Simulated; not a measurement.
**Geometry relaxation of Co (part 1 of 2)**

The run: geometry relaxation of Co (P6₃/mmc, 4 atoms in the cell). Method and program: DFT PBEsol, scalar-relativistic, plane waves, PAW, spin-polarised.

The structure was made by swapping elements on the sites of another compound; it need not be a known phase. It belongs to a series of runs on one base structure; here: Rh -> Co on all its sites, cell and atoms relaxed. Figures and captions count atoms from 1; the log counts them from 0 in places.

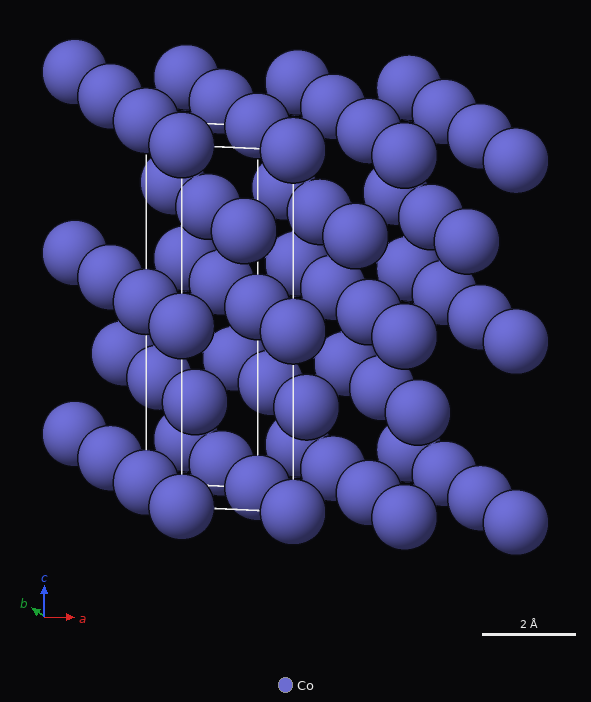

*The starting structure (spheres-only view of the cell of the calculation, repeated 3 × 3 × 1, seen slightly off an axis). An atom can appear more than once, as a periodic image.*

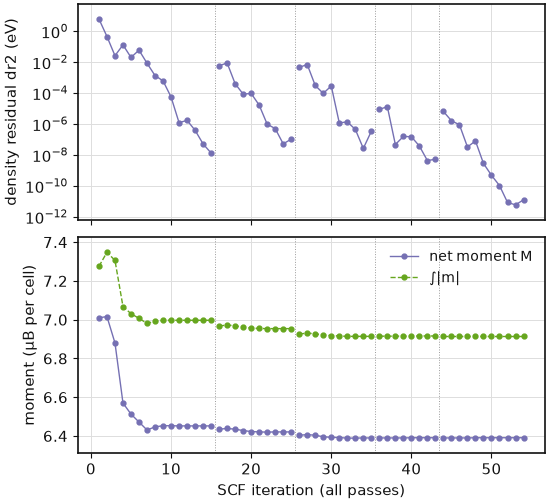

*Convergence of the self-consistent field: density residual dr2 and magnetic moment against the SCF iteration. The dotted lines part the SCF passes of the relaxation: geometry steps, rejected trials and re-solves on a re-selected basis.*

The 5 passes take 8 to 15 iterations each, 54 in all. The net moment goes from 7.0 to 6.4 μB per cell.

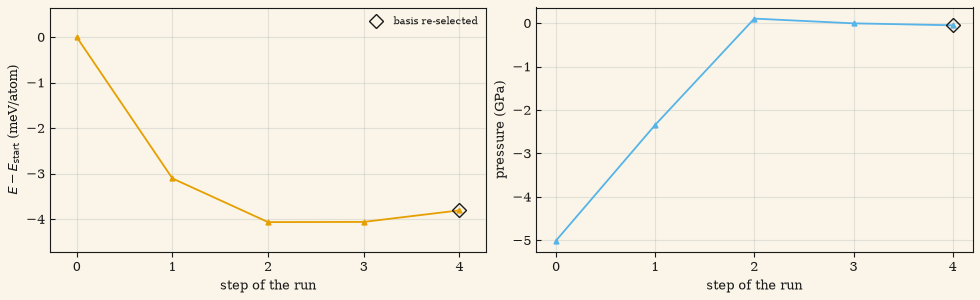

*Progress of the relaxation, step by step (the first geometry is step 0 here and step 1 in the log).*

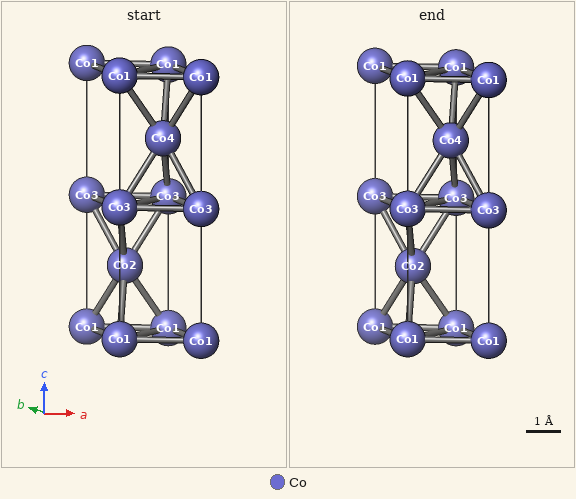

*Before (left) and after (right) the relaxation, at one scale (ball-and-stick view of the cell of the calculation, seen slightly off an axis).*

The energy falls by 4.1 meV per atom in 3 geometry steps. All forces vanish by symmetry, so only the cell relaxes. The pressure goes from −5.01 to −0.05 GPa. The atoms keep their places relative to the cell (all moves are under 0.005 Å). The drawn cell changes as follows: a = b 2.468 → 2.455 Å (−0.5 %), c 8.052 → 7.965 Å (−1.1 %); the volume changes by −2.1 %. Among the contacts that change: Co1–Co2 2.466 → 2.444 Å, Co1–Co1 2.468 → 2.455 Å. The space group stays P6_3/mmc (No. 194). A last SCF at the same geometry on a re-selected plane-wave basis shifts the energy by +0.3 meV per atom. (Atoms are counted from 1 in the order of the input.)

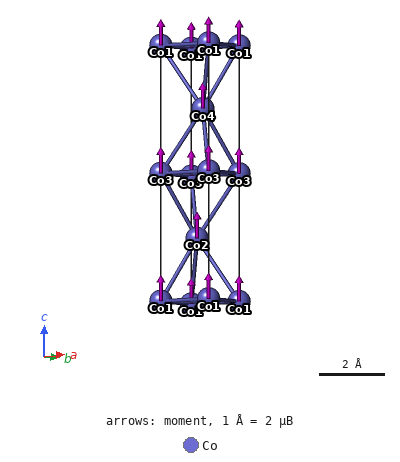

*Magnetic moments of the sites as pink arrows (ball-and-stick view of the cell of the calculation, seen at an oblique angle; atoms are numbered from 1 in the order of the input); small moments hardly show. The run is collinear, so the axis drawn is arbitrary.*

Site moments: Co2, Co4 (1.67 μB); Co1, Co3 (1.65 μB). They are counted near the atoms and needn't add up to the moment of the cell.

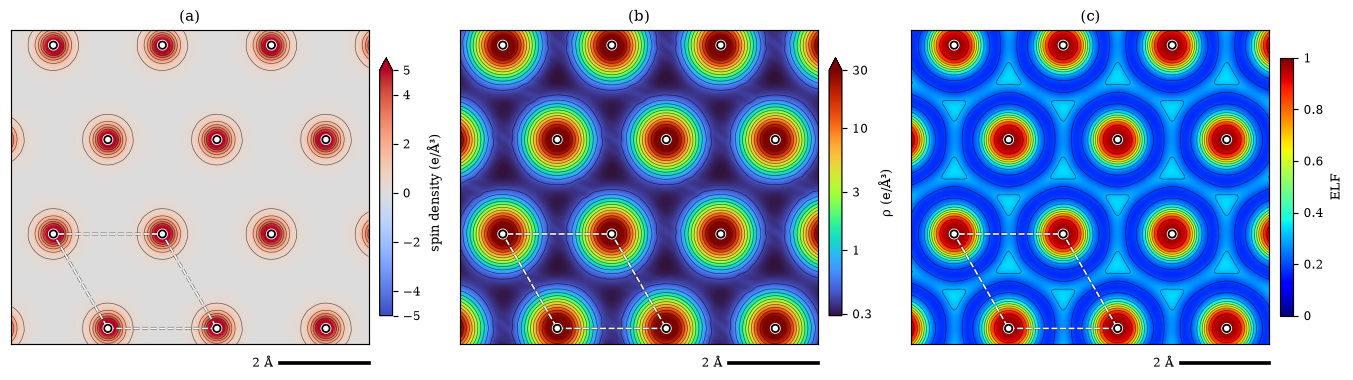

*(a) magnetisation density (up minus down); (b) valence electron density; (c) electron localisation function on the (001) plane of the conventional cell. Circles mark the nuclei in the plane (Co).*

The section cuts through Co sites. Co–Co (2.46 Å): ρ is about 0.38 e/Å³ halfway; the ELF is about 0.25 at the midpoint (no shared electron pair). Away from the nuclei the density in this plane falls to 0.29 e/Å³ at its lowest. The strong features right at Co lie inside the PAW spheres (semicore, d or f shells) and say nothing about bonding. The cell of the calculation (4 atoms) carries 6.4 μB net. The plotted fields are those of the smooth pseudo-waves, so they aren't physical inside the PAW spheres.

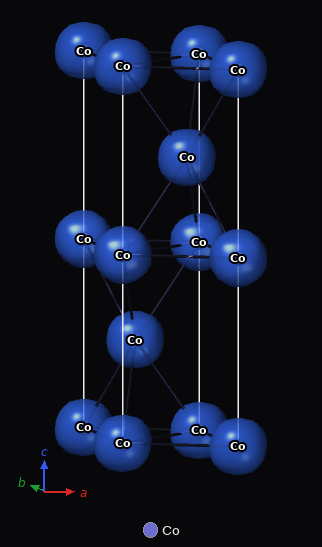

*Isosurface of the magnetisation density (up minus down) at +0.4 e/Å³ (blue), seen slightly off an axis. Sticks mark near contacts. The outline is the cell set on symmetry axes.*

The cell of the calculation (4 atoms) carries 6.4 μB net.

The input and output of the run follow.

Input:
```yaml
crystal:
  lattice:
    - [2.4683240452, 0.0, 0.0]
    - [-1.2341620226, 2.1376313279, 0.0]
    - [0.0, 0.0, 8.0515642481]
  atoms:
    - { symbol: Co, position: [0.0, 0.0, 0.0], spin: 1.91 }
    - { symbol: Co, position: [0.3333333333, 0.6666666667, 0.25], spin: 1.93 }
    - { symbol: Co, position: [0.0, 0.0, 0.5], spin: 1.91 }
    - { symbol: Co, position: [0.6666666667, 0.3333333333, 0.75], spin: 1.93 }
basis:
  ecutwfc: 420
kpoints:
  mp_grid: { grid: [18, 18, 6] }
hamiltonian:
  xc: pbesol
scf:
  occupations: { method: gaussian, width: 0.1 }
output:
  forces: true
  stress: true
  eigenvalues: true
  populations: true
  write_density: true
  write_potential: true
  elf: true
  volumetric_format: npy
magnetization:
  spin_polarized: true
relax:
  adjacent_minimum: "off"
  f_tol: 0.01
  max_steps: 60
  cell: { stress_tol: 0.1 }
```

Run as:
```bash
dft run input.yaml --threads 1 --pin off --max-ram 2560MiB --backend cpu --events-out ev --progress --plain --runs-dir out
```

Log:
```
Engine: dft, x86_64-unknown-linux-gnu
Pseudopotentials: kind: paw
Pseudopotential: Co, paw, valence charge 17, recommended cutoff 420 eV (normal), Co.paw
Functional definition: PBEsol
  exchange = pbesol_x
  correlation = pbesol_c
Crystal: 4 atoms, lattice volume = 42.483 Å³
Basis set: ecut = 420 eV, 813 PW (Γ), exchange–correlation on 36×36×108 points (8 copies of the dense FFT grid, shifted against one another)
Bands: 46, of which v1, the nominal top of the filled ones, is band 34 counted from 1 (33 counted from 0)
Symmetry: 24 space group operations
Space group: P63/mmc (ITA 194), of the structure as read, at distance tolerance 3.5e-5 Å
Magnetic group: BNS 194.263 (UNI 1493), of the structure as read, at distance tolerance 3.5e-5 Å
k-points: 148 of 1944
Non-local potential: Co, projectors of the file, l = 0: 3, l = 1: 2, l = 2: 3, l = 3: 1
PAW form: soft (Blöchl's): semilocal exchange-correlation on the pseudo side does not see the compensation charge
PAW frozen core: Co, regenerated for the run's functional, and the local potential with it (the file was generated under x = pbe(κ = 0.804, μ = 0.2195149727645171), c = pbe(β = 0.06672455060314922))
PAW one-centre angular grid: Co, 590 points (default); XC on 64 Gauss nodes
Initial density: superposition of atomic densities (chi_scale 0.1, normalization cell)
Starting moments: Σ|m| = 7.68 μB on 4 of 4 sites
Initial wavefunctions: pseudopotential atomic-orbital guess
Functional: x = pbesol(κ = 0.804, μ = 0.12345679012345678), c = pbesol(β = 0.046)
SCF iter   1: F=—  HF=-20371.297435 eV  |F-HF|=—  |Δ(HF+E_count)|=         —  Δρ=1.05e-1 (↑5.79e-2 ↓1.05e-1)  dr2=6.32e0  dr2_m=2.50e-1  M=7.010 μB ∫|m|=7.275 μB  β_m=0.30  ethr=3.10e-3  ⟨swp⟩=5.6  Hψ=44212  notcnv=0  defer=249
Mixer restart at iter 1: flushing history
preconditioner: auto → Kerker (q_TF=auto, 2.951 Å⁻¹)  [metal: Δε(μ)=0.004 eV  Ē_g=9.306 eV  σ=0.100 eV  W_gap=0.02  n_scr=12 (ndim 8)  ℏωp=34.2 eV  f_vac=0.000  D(μ)=3.25/eV (n_scr^D=38)]
spin=Collinear: Kerker preconditioning applied to the charge; magnetization (m = ρ↑ − ρ↓) channel mixes plain (no charge-response kernel on spin).
SCF iter   2: F=—  HF=-20369.173915 eV  |F-HF|=—  |Δ(HF+E_count)|=    2.12e0  Δρ=4.07e-2 (↑1.16e-2 ↓4.07e-2)  dr2=4.64e-1  dr2_m=2.06e-1  M=7.016 μB ∫|m|=7.348 μB  β_m=0.35  ethr=3.10e-3  ⟨swp⟩=2.1  Hψ=23102  notcnv=0  defer=1314
SCF iter   3: F=—  HF=-20370.318314 eV  |F-HF|=—  |Δ(HF+E_count)|=    1.14e0  Δρ=1.79e-2 (↑1.79e-2 ↓1.02e-2)  dr2=2.67e-2  dr2_m=6.00e-2  M=6.880 μB ∫|m|=7.306 μB  β_m=0.55  ethr=6.82e-4  ⟨swp⟩=2.0  Hψ=16341  notcnv=0  defer=1320
SCF iter   4: F=—  HF=-20371.572882 eV  |F-HF|=—  |Δ(HF+E_count)|=         —  Δρ=1.71e-2 (↑8.94e-3 ↓1.71e-2)  dr2=1.33e-1  dr2_m=1.57e-2  M=6.570 μB ∫|m|=7.068 μB  β_m=0.55  ethr=3.92e-5  ⟨swp⟩=2.0  Hψ=25974  notcnv=0  defer=1321
Mixer restart at iter 4: flushing history
SCF iter   5: F=—  HF=-20371.848883 eV  |F-HF|=—  |Δ(HF+E_count)|=   2.76e-1  Δρ=7.86e-3 (↑3.64e-3 ↓7.86e-3)  dr2=2.07e-2  dr2_m=8.91e-3  M=6.513 μB ∫|m|=7.031 μB  β_m=0.71  ethr=3.92e-5  ⟨swp⟩=2.0  Hψ=26236  notcnv=0  defer=1321
SCF iter   6: F=—  HF=-20371.936166 eV  |F-HF|=—  |Δ(HF+E_count)|=   8.73e-2  Δρ=8.80e-3 (↑6.33e-3 ↓8.80e-3)  dr2=6.08e-2  dr2_m=9.58e-4  M=6.472 μB ∫|m|=7.007 μB  β_m=0.72  ethr=3.04e-5  ⟨swp⟩=2.6  Hψ=24770  notcnv=0  defer=1319
SCF iter   7: F=—  HF=-20371.926617 eV  |F-HF|=—  |Δ(HF+E_count)|=   9.55e-3  Δρ=4.05e-3 (↑3.30e-3 ↓4.05e-3)  dr2=8.70e-3  dr2_m=1.91e-4  M=6.431 μB ∫|m|=6.981 μB  β_m=0.77  ethr=3.04e-5  ⟨swp⟩=2.0  Hψ=25897  notcnv=0  defer=1321
SCF iter   8: F=—  HF=-20371.936626 eV  |F-HF|=—  |Δ(HF+E_count)|=   1.00e-2  Δρ=1.58e-3 (↑1.36e-3 ↓1.58e-3)  dr2=1.38e-3  dr2_m=1.68e-5  M=6.447 μB ∫|m|=6.992 μB  β_m=0.86  ethr=1.28e-5  ⟨swp⟩=2.0  Hψ=21549  notcnv=0  defer=1322
SCF iter   9: F=—  HF=-20371.937478 eV  |F-HF|=—  |Δ(HF+E_count)|=   8.52e-4  Δρ=8.72e-4 (↑6.64e-4 ↓8.72e-4)  dr2=6.28e-4  dr2_m=6.08e-6  M=6.453 μB ∫|m|=6.997 μB  β_m=0.70  ethr=2.03e-6  ⟨swp⟩=2.0  Hψ=23805  notcnv=0  defer=1324
SCF iter  10: F=—  HF=-20371.937409 eV  |F-HF|=—  |Δ(HF+E_count)|=   6.94e-5  Δρ=2.50e-4 (↑2.15e-4 ↓2.50e-4)  dr2=5.70e-5  dr2_m=3.68e-7  M=6.453 μB ∫|m|=6.997 μB  β_m=0.85  ethr=9.23e-7  ⟨swp⟩=1.6  Hψ=16741  notcnv=0  defer=1324
SCF iter  11: F=—  HF=-20371.937398 eV  |F-HF|=—  |Δ(HF+E_count)|=   1.05e-5  Δρ=4.35e-5 (↑2.55e-5 ↓4.35e-5)  dr2=1.24e-6  dr2_m=1.01e-7  M=6.452 μB ∫|m|=6.997 μB  β_m=0.83  ethr=8.38e-8  ⟨swp⟩=2.0  Hψ=17753  notcnv=0  defer=1320
SCF iter  12: F=—  HF=-20371.937399 eV  |F-HF|=—  |Δ(HF+E_count)|=   2.69e-7  Δρ=5.89e-5 (↑1.42e-5 ↓5.89e-5)  dr2=1.75e-6  dr2_m=2.10e-7  M=6.452 μB ∫|m|=6.997 μB  β_m=0.83  ethr=1.82e-9  ⟨swp⟩=2.3  Hψ=20691  notcnv=0  defer=1320
SCF iter  13: F=—  HF=-20371.937399 eV  |F-HF|=—  |Δ(HF+E_count)|=   1.35e-7  Δρ=2.23e-5 (↑9.53e-6 ↓2.23e-5)  dr2=4.00e-7  dr2_m=1.82e-8  M=6.452 μB ∫|m|=6.997 μB  β_m=0.91  ethr=1.82e-9  ⟨swp⟩=1.6  Hψ=15389  notcnv=0  defer=1320
SCF iter  14: F=—  HF=-20371.937399 eV  |F-HF|=—  |Δ(HF+E_count)|=   3.53e-8  Δρ=6.79e-6 (↑4.29e-6 ↓6.79e-6)  dr2=5.24e-8  dr2_m=9.57e-10  M=6.452 μB ∫|m|=6.997 μB  β_m=0.88  ethr=5.89e-10  ⟨swp⟩=1.1  Hψ=13670  notcnv=0  defer=1320
SCF iter  15: F=-20371.937399 eV  HF=-20371.937399 eV  |F-HF|=1.20e-8  |Δ(HF+E_count)|=   3.16e-9  Δρ=4.21e-6 (↑2.17e-6 ↓4.21e-6)  dr2=1.35e-8  dr2_m=8.06e-10  M=6.452 μB ∫|m|=6.997 μB  ethr=7.71e-11  ⟨swp⟩=10.2  Hψ=87655  notcnv=0
SCF 1 converged in 15 iterations: F = -20371.937399 eV  dr2 = 1.35e-8
  greatest PAW one-centre occupation: 1.001 electrons in one spin orbital (limit 2), on the Co atom at site 2 (counted from 0), in its partial waves of l = 1
relax step   1: F+E_penalty+E_count = -20371.93739888 eV  Δ(F+E_penalty+E_count) = +0.000e0 eV  max|allowed force component| = 9.252e-18 eV/Å  Δτ_max = 0.0000 Å  P = -5.009 GPa  Ω = 42.483 Å³  (15 SCF iters, dr2 threshold 1.00e-7 eV, accepted)
Crystal: 4 atoms, lattice volume = 41.994 Å³
Basis set: ecut = 420 eV, 789 PW (Γ), exchange–correlation on 36×36×108 points (8 copies of the dense FFT grid, shifted against one another)
Initial density: handed on by an earlier stage of this run
Starting moments: Σ|m| = 7.68 μB on 4 of 4 sites; this step starts from the density that it was given
Initial wavefunctions: those handed on with the density
iter 1 solved again at ethr=8.86e-6 eV; its pass at ethr=3.10e-3 eV (dr2=6.03e-3 eV) is discarded
SCF iter   1: F=—  HF=-20371.950537 eV  |F-HF|=—  |Δ(HF+E_count)|=         —  Δρ=3.05e-3 (↑3.05e-3 ↓1.82e-3)  dr2=5.97e-3  dr2_m=2.22e-4  M=6.435 μB ∫|m|=6.967 μB  β_m=0.65  ethr=8.86e-6  ⟨swp⟩=1.1  Hψ=54602  notcnv=0
preconditioner: auto → none  [metal: Δε(μ)=0.004 eV  Ē_g=9.740 eV  σ=0.100 eV  W_gap=0.02  n_scr=4 (ndim 8)  ℏωp=34.4 eV  f_vac=0.000  D(μ)=3.20/eV (n_scr^D=38)]
SCF iter   2: F=—  HF=-20371.950515 eV  |F-HF|=—  |Δ(HF+E_count)|=   2.19e-5  Δρ=3.57e-3 (↑3.57e-3 ↓3.15e-3)  dr2=9.06e-3  dr2_m=2.17e-5  M=6.439 μB ∫|m|=6.973 μB  β_m=0.24  ethr=8.77e-6  ⟨swp⟩=2.0  Hψ=26288  notcnv=0
SCF iter   3: F=—  HF=-20371.948330 eV  |F-HF|=—  |Δ(HF+E_count)|=   2.19e-3  Δρ=9.99e-4 (↑6.94e-4 ↓9.99e-4)  dr2=4.12e-4  dr2_m=2.90e-5  M=6.435 μB ∫|m|=6.968 μB  β_m=0.65  ethr=8.77e-6  ⟨swp⟩=2.0  Hψ=18577  notcnv=0
SCF iter   4: F=—  HF=-20371.949445 eV  |F-HF|=—  |Δ(HF+E_count)|=   1.11e-3  Δρ=4.77e-4 (↑1.32e-4 ↓4.77e-4)  dr2=8.71e-5  dr2_m=1.68e-5  M=6.428 μB ∫|m|=6.962 μB  β_m=0.82  ethr=6.06e-7  ⟨swp⟩=2.0  Hψ=23750  notcnv=0
SCF iter   5: F=—  HF=-20371.949820 eV  |F-HF|=—  |Δ(HF+E_count)|=   3.76e-4  Δρ=3.27e-4 (↑3.27e-4 ↓3.06e-4)  dr2=9.64e-5  dr2_m=4.27e-6  M=6.423 μB ∫|m|=6.956 μB  β_m=0.66  ethr=1.28e-7  ⟨swp⟩=2.0  Hψ=23533  notcnv=0
SCF iter   6: F=—  HF=-20371.949826 eV  |F-HF|=—  |Δ(HF+E_count)|=   5.76e-6  Δρ=1.56e-4 (↑1.56e-4 ↓1.32e-4)  dr2=1.70e-5  dr2_m=1.36e-6  M=6.421 μB ∫|m|=6.955 μB  β_m=0.53  ethr=1.28e-7  ⟨swp⟩=2.1  Hψ=23343  notcnv=0
SCF iter   7: F=—  HF=-20371.949819 eV  |F-HF|=—  |Δ(HF+E_count)|=   6.80e-6  Δρ=4.47e-5 (↑4.47e-5 ↓4.01e-5)  dr2=9.89e-7  dr2_m=2.37e-7  M=6.420 μB ∫|m|=6.954 μB  β_m=0.76  ethr=2.51e-8  ⟨swp⟩=2.0  Hψ=19003  notcnv=0
SCF iter   8: F=—  HF=-20371.949822 eV  |F-HF|=—  |Δ(HF+E_count)|=   2.95e-6  Δρ=2.63e-5 (↑2.63e-5 ↓2.12e-5)  dr2=5.16e-7  dr2_m=1.47e-8  M=6.421 μB ∫|m|=6.954 μB  β_m=0.70  ethr=1.45e-9  ⟨swp⟩=2.0  Hψ=18822  notcnv=0
SCF iter   9: F=—  HF=-20371.949823 eV  |F-HF|=—  |Δ(HF+E_count)|=   4.21e-7  Δρ=8.71e-6 (↑8.71e-6 ↓8.05e-6)  dr2=5.30e-8  dr2_m=9.26e-10  M=6.421 μB ∫|m|=6.954 μB  β_m=0.81  ethr=7.59e-10  ⟨swp⟩=2.0  Hψ=18744  notcnv=0
SCF iter  10: F=-20371.949823 eV  HF=-20371.949823 eV  |F-HF|=9.48e-8  |Δ(HF+E_count)|=   6.32e-8  Δρ=1.38e-5 (↑2.18e-6 ↓1.38e-5)  dr2=1.06e-7  dr2_m=1.37e-8  M=6.421 μB ∫|m|=6.954 μB  ethr=7.79e-11  ⟨swp⟩=5.0  Hψ=74059  notcnv=0
SCF 2 converged in 10 iterations: F = -20371.949823 eV  dr2 = 1.06e-7
relax step   2: F+E_penalty+E_count = -20371.94982262 eV  Δ(F+E_penalty+E_count) = -1.242e-2 eV  max|allowed force component| = 3.701e-17 eV/Å  Δτ_max = 0.0000 Å  P = -2.344 GPa  Ω = 41.994 Å³  energy of the carried Pulay correction = +6.318e-4 eV  (10 SCF iters, dr2 threshold 4.00e-7 eV, accepted)
Crystal: 4 atoms, lattice volume = 41.570 Å³
Basis set: ecut = 420 eV, 765 PW (Γ), exchange–correlation on 36×36×108 points (8 copies of the dense FFT grid, shifted against one another)
iter 1 solved again at ethr=6.97e-6 eV; its pass at ethr=3.10e-3 eV (dr2=4.74e-3 eV) is discarded
```

Time and hardware: the PBEsol cell relaxation behind this (4 atoms in its input) took 3.9 min (wall time) on one thread of Intel Xeon Platinum 8259CL (Skylake/Cascade Lake), with a peak memory of 0.75 GiB. The host was shared with other jobs. The program was a development build.
